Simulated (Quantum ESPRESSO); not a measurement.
# Mo: single-point calculation

Mo (1 atom in the cell), computed with Kohn-Sham DFT of a periodic cell, r2SCAN, SG15 PBE 1.2, no spin polarisation (Quantum ESPRESSO 7.5).

The structure derives from a Materials Project entry. The volume is scaled by 0.94.

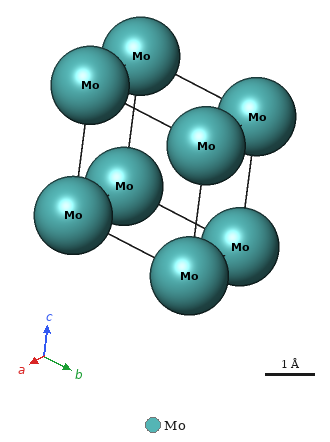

The input geometry (spheres-only view of the cell of the calculation, seen slightly off an axis). An atom can appear more than once, as a periodic image.

## Results in brief

```json
{"quantity": "outcome", "value": "converged"}
{"quantity": "space group (tolerance 0.01 Å)", "value": "Im-3m (229)"}
{"quantity": "electrons treated", "value": "14"}
{"quantity": "free energy", "value": "−1866.1266 eV"}
{"quantity": "Fermi energy", "value": "22.395 eV"}
{"quantity": "gap on the k-point mesh", "value": "none (metallic)"}
{"quantity": "pressure", "value": "12.37 GPa"}
{"quantity": "hardware", "value": "2 threads of Intel Xeon (Granite Rapids), 192 GiB of memory available, shared host"}
{"quantity": "wall time", "value": "69 s (CPU time 2.2 min)"}
{"quantity": "peak memory", "value": "0.18 GiB"}
```

Further notes kept with the run: potentials made for another functional. Points of doubt noted for this run: coarse mesh; potentials made for another functional. The cell is under a pressure of 12.4 GPa at this level, so it is not at its volume of zero pressure.

## Input file
```
&CONTROL
  calculation = 'scf'
  prefix = 'pwscf'
  outdir = './tmp'
  pseudo_dir = './pseudo'
  tstress = .true.
  disk_io = 'nowf'
/
&SYSTEM
  ibrav = 0
  nat = 1
  ntyp = 1
  ecutwfc = 70
  nbnd = 13
  input_dft = 'r2scan'
  occupations = 'smearing'
  smearing = 'fd'
  degauss = 0.00367493
  nosym = .true.
  nr1 = 32
  nr2 = 32
  nr3 = 32
/
&ELECTRONS
  conv_thr = 1d-08
  electron_maxstep = 120
  mixing_beta = 0.5
/
ATOMIC_SPECIES
Mo    95.9500 Mo_ONCV_PBE-1.2.upf
CELL_PARAMETERS angstrom
  -1.5514772677    1.5514772677    1.5514772677
   1.5514772677   -1.5514772677    1.5514772677
   1.5514772677    1.5514772677   -1.5514772677
ATOMIC_POSITIONS crystal
Mo     0.0000000000    0.0000000000    0.0000000000
K_POINTS automatic
9 9 9 0 0 0
```

Command:
```bash
OMP_NUM_THREADS=1 mpirun -n 2 pw.x -nk 2 -in pw.in > pw.out
```

## The program's output
```
This program is part of the open-source Quantum ESPRESSO suite
     for quantum simulation of materials; please cite
         "P. Giannozzi et al., J. Phys.:Condens. Matter 21 395502 (2009);
         "P. Giannozzi et al., J. Phys.:Condens. Matter 29 465901 (2017);
         "P. Giannozzi et al., J. Chem. Phys. 152 154105 (2020);
          URL
     in publications or presentations arising from this work. More details at

     IMPORTANT: XC functional enforced from input :
     Exchange-correlation= R2SCAN
                           (   0   0   0   0   0 497 498)
     Any further DFT definition will be discarded
     Please, verify this is what you really want

     K-points division:     npool     =       2
     Subspace diagonalization in iterative solution of the eigenvalue problem:
     a serial algorithm will be used

     G-vector sticks info
     --------------------
     sticks:   dense  smooth     PW     G-vecs:    dense   smooth      PW
     Sum         541     541    197                 7935     7935    1721

     Using Slab Decomposition

     bravais-lattice index     =            0
     lattice parameter (alat)  =       5.0781  a.u.
     unit-cell volume          =     100.8075 (a.u.)^3
     number of atoms/cell      =            1
     number of atomic types    =            1
     number of electrons       =        14.00
     number of Kohn-Sham states=           13
     kinetic-energy cutoff     =      70.0000  Ry
     charge density cutoff     =     280.0000  Ry
     scf convergence threshold =      1.0E-08
     mixing beta               =       0.5000
     number of iterations used =            8  plain     mixing
     Exchange-correlation= R2SCAN
                           (   0   0   0   0   0 497 498)

     celldm(1)=   5.078143  celldm(2)=   0.000000  celldm(3)=   0.000000
     celldm(4)=   0.000000  celldm(5)=   0.000000  celldm(6)=   0.000000

     crystal axes: (cart. coord. in units of alat)
               a(1) = (  -0.577350   0.577350   0.577350 )
               a(2) = (   0.577350  -0.577350   0.577350 )
               a(3) = (   0.577350   0.577350  -0.577350 )

     reciprocal axes: (cart. coord. in units 2 pi/alat)
               b(1) = ( -0.000000  0.866025  0.866025 )
               b(2) = (  0.866025 -0.000000  0.866025 )
               b(3) = (  0.866025  0.866025  0.000000 )

     PseudoPot. # 1 for Mo read from file:
     Mo_ONCV_PBE-1.2.upf
     Pseudo is Norm-conserving, Zval = 14.0
     Generated using ONCVPSP code by D. R. Hamann
     Using radial grid of  602 points,  6 beta functions with:
                l(1) =   0
                l(2) =   0
                l(3) =   1
                l(4) =   1
                l(5) =   2
                l(6) =   2

     atomic species   valence    mass     pseudopotential
     Mo               14.00    95.95000     Mo( 1.00)

     No symmetry found

   Cartesian axes

     site n.     atom                  positions (alat units)
         1        Mo     tau(   1) = (   0.0000000   0.0000000   0.0000000  )

     number of k points=   365  Fermi-Dirac smearing, width (Ry)=  0.0037

     Number of k-points >= 100: set verbosity='high' to print them.

     Dense  grid:     7935 G-vectors     FFT dimensions: (  32,  32,  32)

     WARNING: libxc functional with ID  497 depends
      on external parameters: check the user_guide of
      QE if you need to modify them or to check their
      default values.

     WARNING: libxc functional with ID  498 depends
      on external parameters: check the user_guide of
      QE if you need to modify them or to check their
      default values.

     Initial potential from superposition of free atoms

     starting charge      13.9093, renormalised to      14.0000
     Starting wfcs are random

     Self-consistent Calculation

     iteration #  1     ecut=    70.00 Ry     beta= 0.50
     Davidson diagonalization with overlap
     ethr =  1.00E-02,  avg # of iterations =  7.6

     total energy              =    -137.11613874 Ry
     estimated scf accuracy    <       5.89404902 Ry

     iteration #  2     ecut=    70.00 Ry     beta= 0.50
     Davidson diagonalization with overlap
     ethr =  1.00E-02,  avg # of iterations =  1.0

     total energy              =    -137.15515790 Ry
     estimated scf accuracy    <       1.36174805 Ry

     iteration #  3     ecut=    70.00 Ry     beta= 0.50
     Davidson diagonalization with overlap
     ethr =  9.73E-03,  avg # of iterations =  1.0

     total energy              =    -137.15748528 Ry
     estimated scf accuracy    <       0.00939072 Ry

     iteration #  4     ecut=    70.00 Ry     beta= 0.50
     Davidson diagonalization with overlap
     ethr =  6.71E-05,  avg # of iterations =  1.7

     total energy              =    -137.15772413 Ry
     estimated scf accuracy    <       0.00044325 Ry

     iteration #  5     ecut=    70.00 Ry     beta= 0.50
     Davidson diagonalization with overlap
     ethr =  3.17E-06,  avg # of iterations =  3.1

     total energy              =    -137.15776769 Ry
     estimated scf accuracy    <       0.00002128 Ry

     iteration #  6     ecut=    70.00 Ry     beta= 0.50
     Davidson diagonalization with overlap
     ethr =  1.52E-07,  avg # of iterations =  2.0

     total energy              =    -137.15777149 Ry
     estimated scf accuracy    <       0.00000303 Ry

     iteration #  7     ecut=    70.00 Ry     beta= 0.50
     Davidson diagonalization with overlap
     ethr =  2.17E-08,  avg # of iterations =  1.4

     total energy              =    -137.15777166 Ry
     estimated scf accuracy    <       0.00000140 Ry

     iteration #  8     ecut=    70.00 Ry     beta= 0.50
     Davidson diagonalization with overlap
     ethr =  9.98E-09,  avg # of iterations =  1.0

     total energy              =    -137.15777170 Ry
     estimated scf accuracy    <       0.00000008 Ry

     iteration #  9     ecut=    70.00 Ry     beta= 0.50
     Davidson diagonalization with overlap
     ethr =  6.03E-10,  avg # of iterations =  1.8

     total energy              =    -137.15777170 Ry
     estimated scf accuracy    <       0.00000001 Ry

     iteration # 10     ecut=    70.00 Ry     beta= 0.50
     Davidson diagonalization with overlap
     ethr =  8.78E-11,  avg # of iterations =  1.4

     End of self-consistent calculation

     Number of k-points >= 100: set verbosity='high' to print the bands.

     the Fermi energy is    22.3949 ev

!    total energy              =    -137.15777170 Ry
     estimated scf accuracy    <          8.8E-09 Ry
     smearing contrib. (-TS)   =      -0.00041247 Ry
     internal energy E=F+TS    =    -137.15735923 Ry

     The total energy is F=E-TS. E is the sum of the following terms:
     one-electron contribution =     -17.27930992 Ry
     hartree contribution      =      17.46828369 Ry
     xc contribution           =     -15.70204869 Ry
     ewald contribution        =    -121.64428431 Ry

     convergence has been achieved in  10 iterations

     Computing stress (Cartesian axis) and pressure

          total   stress  (Ry/bohr**3)                   (kbar)     P=      123.70
   0.00084088  -0.00000000   0.00000000          123.70       -0.00        0.00
  -0.00000000   0.00084088  -0.00000000           -0.00      123.70       -0.00
   0.00000000  -0.00000000   0.00084088            0.00       -0.00      123.70

=------------------------------------------------------------------------------=
   JOB DONE.
=------------------------------------------------------------------------------=
```

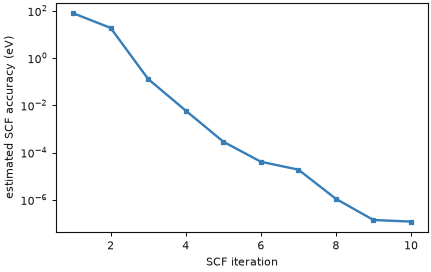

Convergence of the self-consistent field: estimated SCF accuracy against the iteration. The field takes 10 iterations in all.
